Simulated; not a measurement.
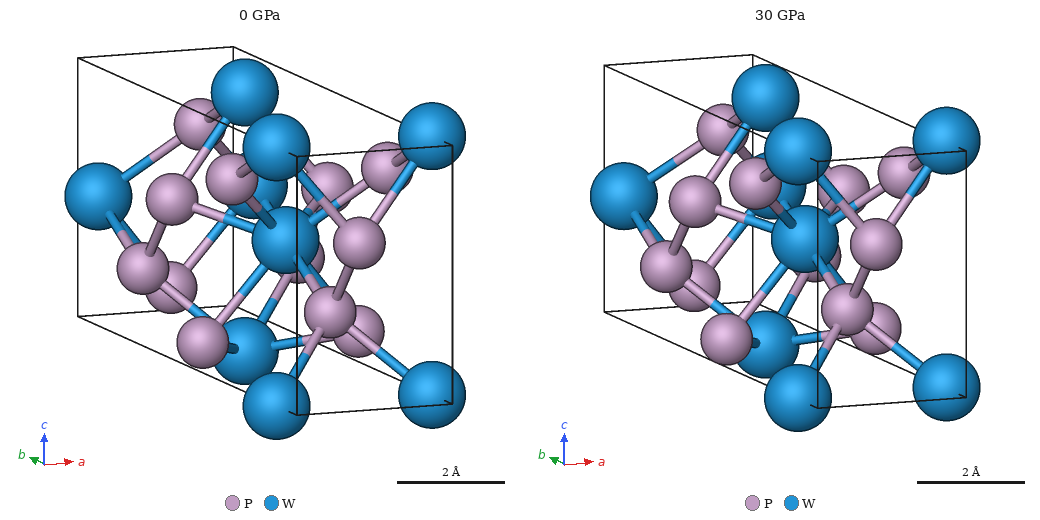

P₂W, space group Cmc2₁ (No. 36), relaxed (cell and atoms) under a series of hydrostatic pressures; the conventional cell is drawn at the lowest and the highest, to one scale (sticks follow a distance rule). The start was a structure as deposited in the Crystallography Open Database.

Alike in all runs: unnamed code; functional PBEsol; potentials built-in PAW; cutoff 420 eV; k mesh 9 × 9 × 6 on the run's cell of 6 atoms; occupations fermi-dirac, width 0.05 eV; no spin polarisation; no spin-orbit coupling.

```tsv
pressure (GPa)	volume (Å³/atom)	a (Å)	b (Å)	c (Å)
0.0	14.475	3.152	11.135	4.950
2.0	14.336	3.140	11.108	4.932
5.0	?	?	?	?
10.0	13.837	3.098	11.014	4.866
20.0	13.310	3.052	10.923	4.791
30.0	12.859	3.011	10.857	4.721
```

What equation of state do the given rows imply, and what volume does it predict for the missing row?

The fit gives V0 = 14.47 Å³/atom, B0 = 205 GPa and B0′ = 3.6, which puts the volume at 5.0 GPa at 14.14 Å³/atom. The run gave volume 14.139 Å³/atom; a 3.124 Å; b 11.071 Å; c 4.906 Å.

Which axis yields most up to 30 GPa?

The c axis: a −4.5 %, b −2.5 %, c −4.6 %, against −11.2 % in volume.

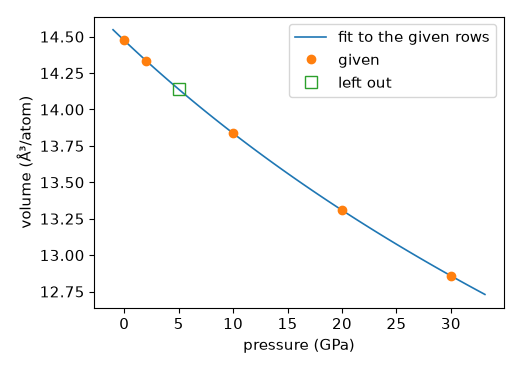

Volume against pressure, with the fit. The structure was kept in its own symmetry, so a change to another phase within this range wouldn't be seen.

Caveat: the plane-wave basis is chosen anew once the cell has moved, so the energies of steps on either side of that aren't comparable; spin-orbit coupling is left out, which matters for W, if less for volumes and forces than for levels.

Timing: 6 timed runs behind this (PBEsol cell relaxation; inputs of 6 atoms) needed 69 to 97 s of wall time each (median 77 s), on 2 threads of Arm Neoverse V2. Launch command: `dft run input.yaml --threads 2 --pin off --max-ram 5632MiB --backend cpu --events-out ev --progress --plain --runs-dir out`. The hosts were shared with other jobs. The program was a development build.
